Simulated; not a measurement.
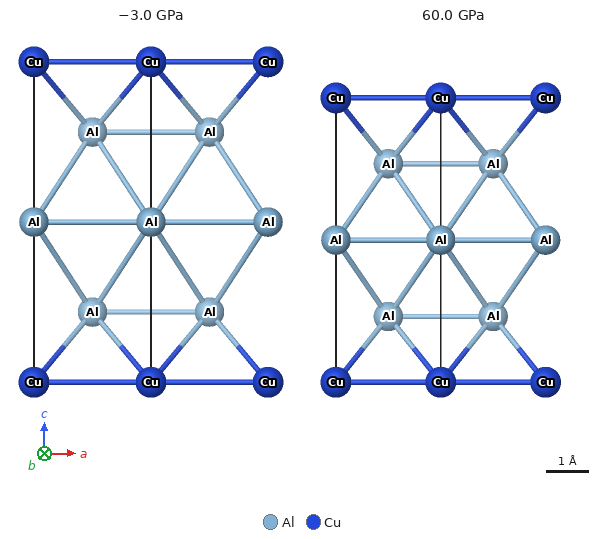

Crystalline Al3Cu (set up in P4/mmm), relaxed (cell and atoms) at several target pressures. The picture shows the first and the last member. The picture is a ball-and-stick view of the cell of the calculation, repeated 2 × 1 × 1 with one cell outlined, seen along the b axis.

Computed with an electronic-structure code: DFT PBEsol, scalar-relativistic, plane waves, PAW. (plane-wave cutoff 420 eV; k-point mesh 16 × 16 × 6; occupations gaussian; smearing width 0.1 eV; no spin polarisation; cell and atoms relaxed; force threshold 0.008 eV/Å)

| pressure (GPa) | volume (Å³/atom) | a (Å) | c (Å) |
| --- | --- | --- | --- |
| −3.0 | 15.172 | 2.809 | 7.691 |
| 0.0 | 14.686 | 2.780 | 7.603 |
| 3.0 | ? | ? | ? |
| 8.0 | 13.713 | 2.719 | 7.421 |
| 15.0 | 13.078 | 2.677 | 7.297 |
| 30.0 | 12.077 | 2.609 | 7.095 |
| 60.0 | 10.794 | 2.515 | 6.824 |

Estimate the missing row from the others, and compare with the calculation.

Answer. Murnaghan's form V = V₀(1 + B′P/B₀)^(−1/B′), with V₀ = 14.686 Å³ from the row at zero pressure, fits the other rows with B₀ = 102 GPa and B′ = 3.84 (largest miss 0.020 Å³). At 3.0 GPa it gives 14.686 × (1 + 3.84 × 3.0/102)^(−1/3.84) = 14.282 Å³ per atom. The calculation gives 14.278 Å³/atom (a = 2.754 Å, c = 7.528 Å). The estimate is 0.004 Å³/atom too high. From the first member to the last: Al–Al 2.934 → 2.555 Å, Al–Al 2.809 → 2.515 Å, Cu–Cu 2.809 → 2.515 Å.

The whole series:

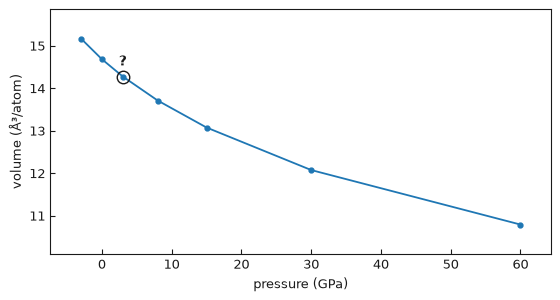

Whether another phase lies lower wasn't checked.

Timing: 7 of the runs behind this (inputs of 4 atoms) took 28 to 40 s of wall time each (median 38 s), on one thread of Arm Neoverse V2 or Intel Xeon Platinum 8488C (Sapphire Rapids). For example: PBEsol cell relaxation, 28 s. Launch command: `dft run input.yaml --threads 1 --pin off --max-ram 2560MiB --backend cpu --events-out ev --progress --plain --runs-dir out`. The hosts were shared with other jobs. The program was a development build.
